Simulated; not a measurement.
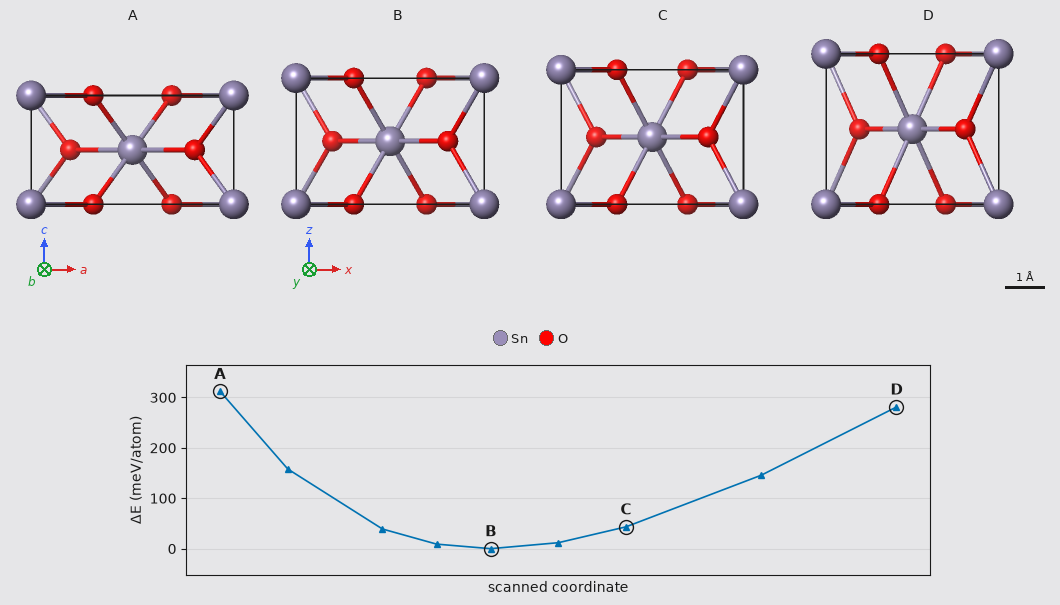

A scan of a crystal of SnO2 (Pnnm) along one coordinate. x, y and z are the Cartesian axes of the input. Style: ball-and-stick. Shown: the cell of the calculation, along the b axis.

Theory: DFT PBE, scalar-relativistic, plane waves, PAW. Settings: plane-wave cutoff 420 eV; k-point mesh 6 × 6 × 10; occupations gaussian; smearing width 0.05 eV; no spin polarisation. Energies (free energies at the smearing named) are counted from the relaxed crystal.

What is being scanned?

The ratio of the cell's length along z to its lengths across, counted as 1 for the reference, is changed at fixed volume (a c/a path), with the atoms kept at their fractional coordinates. In the frames the relative ratio is 0.80 (A), 1.00 (B), 1.10 (C), 1.30 (D). The lowest computed point lies at the relative ratio 1.00 (0 meV/atom). The end points stand at 312 meV/atom (0.80) and 281 meV/atom (1.30). The distortion keeps the space group Pnnm. At the relative ratio 1.30 the cell of the drawing goes a 4.827 → 4.422 Å, b 4.828 → 4.424 Å, c 3.238 → 3.857 Å.

Timing: 9 of the runs behind this (PBE single point; inputs of 6 atoms) needed 11 to 16 s of wall time each (median 12 s), on one thread of Arm Neoverse V2. The hosts were shared, so the times are rough. The program was a development build.
